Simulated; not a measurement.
```yaml
crystal:
  lattice:
    - [2.38202, -2.38202, 0.00000]
    - [2.38202, 2.38202, 0.00000]
    - [0.00000, 0.00000, 3.71594]
  atoms:
    - { symbol: W, position: [0.00000, 0.00000, 0.00000] }
    - { symbol: W, position: [0.50000, 0.50000, 0.50000] }
    - { symbol: C, position: [0.50000, 0.50000, 0.00000] }
    - { symbol: C, position: [0.00000, 0.00000, 0.50000] }
```

Space group I4/mmm; a cell that goes back to a database of computed crystals (as listed there, or changed since), not necessarily the ambient phase; computed pressure about 46 GPa in this cell.

Theory: DFT r2SCAN, scalar-relativistic, plane waves, PAW.

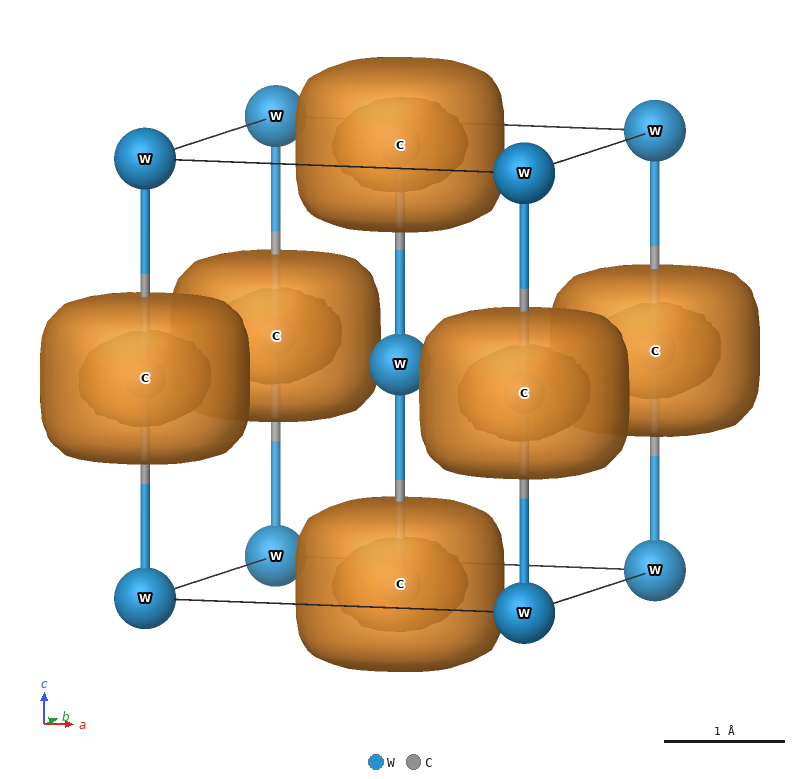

WC. Isosurface of the ELF at 0.65 (orange), seen slightly off an axis. Core shells and regions of very low density are left out. Sticks mark near contacts.

**Where are the electrons localised?**

At this value the surface marks out two regions wrapped around C (the valence shell of each), counted in one cell of 4 atoms. Regions shared between cells count once.

Values along some short contacts:
W–C (1.86 Å): the ELF peaks at about 0.80 in the valence shell of C, 0.6 Å from its nucleus, and drops to about 0.35 between the two atoms.

**Does the calculation make it a metal, or give it a gap?**

It is metallic or semimetallic at this level of theory: no gap opens.

Cost: a run of the r2SCAN single point behind this (2 atoms in its input) took 75 s (wall time) on one thread of Intel Xeon at 2.5 GHz (Skylake/Cascade Lake), with a peak memory of 0.6 GiB. Launch command: `dft run input.yaml --threads 1 --pin off --max-ram 2560MiB --backend cpu --events-out ev --progress --plain --runs-dir out`. The host was shared, so the time is rough. The program was a development build.
